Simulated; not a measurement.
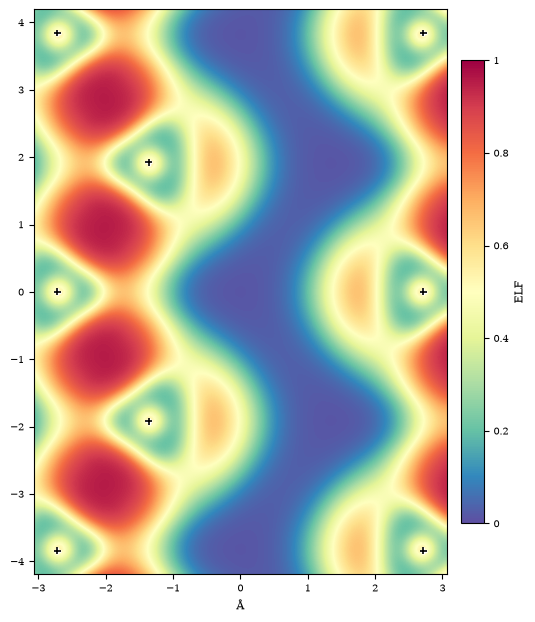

The electron localisation function on a plane through atoms (crosses mark nuclei in the plane).

Computed with an electronic-structure code, DFT PBEsol, scalar-relativistic, plane waves, PAW.

Candidates:
A. Si, a = 5.43 Å, b = 5.43 Å, c = 5.43 Å, α = 90.00°, β = 90.00°, γ = 90.00°. Space group Fd-3m; a cell that goes back to a database of computed crystals (as listed there, or changed since), not necessarily the ambient phase.
B. SnO, a = 3.80 Å, b = 3.80 Å, c = 9.49 Å, α = 90.00°, β = 90.00°, γ = 90.00°. Space group Cmce.
C. Al₃Cu₂, a = 4.43 Å, b = 4.43 Å, c = 5.38 Å, α = 90.00°, β = 90.00°, γ = 120.00°. Space group P-3m1; a structure from a database of computed crystals, not necessarily the ambient phase; changed on purpose from its base cell (strain +0.080 along x and y, +0.080 along z, atoms carried along); computed pressure about −15 GPa in this cell; computed without spin polarisation.

> Which system is this?

Candidate A: Si on the (110) plane of the conventional cell, which holds Si. Si–Si (2.35 Å): the ELF peaks at about 0.95 between the atoms; localised, covalent bonding.

Wall-clock times: PBEsol cell relaxation (2 atoms), 1.1 s on 4 threads of Arm Neoverse V2; PBEsol single point (2 runs, 5 to 8 atoms), 43 to 61 s each on 2 threads of AMD EPYC (Zen 3). This isn't a like-for-like benchmark. The hosts were shared with other jobs. The program was a development build.
